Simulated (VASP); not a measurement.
Consider SbRh.

```
Sb Rh
1.0
     5.97180    0.00000    0.00000
     0.00000    3.86210    0.00000
     0.00000    0.00000    6.32420
Sb Rh
4 4
Direct
  0.80510 0.75000 0.40850
  0.69490 0.25000 0.90850
  0.30510 0.75000 0.09150
  0.19490 0.25000 0.59150
  0.99470 0.75000 0.80580
  0.50530 0.25000 0.30580
  0.49470 0.75000 0.69420
  0.00530 0.25000 0.19420
```

Space group Pnma; computed pressure about 6 GPa in this cell.

Computed with Kohn-Sham DFT of a periodic cell, PBE, VASP PAW PBE potentials, recommended in VASP.

What can the converged valence pseudo-density and electron localisation function tell about the bonding?

Sb–Rh (2.59 Å): ρ at the midpoint is about 0.44 e/Å³; the ELF is about 0.45 at the midpoint.
Sb–Rh (2.64 Å): ρ is about 0.42 e/Å³ halfway; the ELF is about 0.50 at the midpoint.

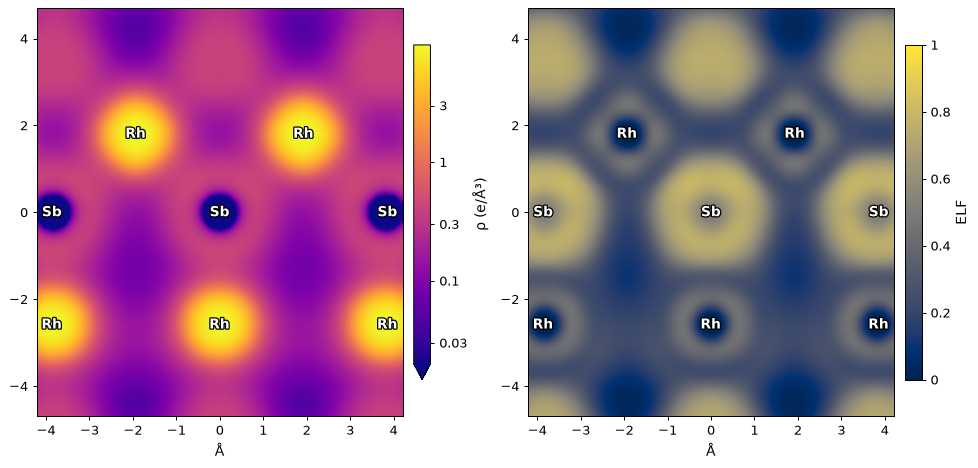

Computed valence pseudo-density and electron localisation function on the (101̄) plane of the conventional cell, in this order. Atoms just off the plane (Sb, 0.8 Å away) can leave unmarked features too.

In a PAW calculation such maps are meaningful between the atoms, not at the nuclei.

The PBE single point behind this (8 atoms in its input) took 2.4 min of wall time on one MPI rank of AMD EPYC 9R45 (Zen 5). Command: `mpirun -np 1 vasp_std > vasp.out`. The host was shared with other jobs, which can slow a run.
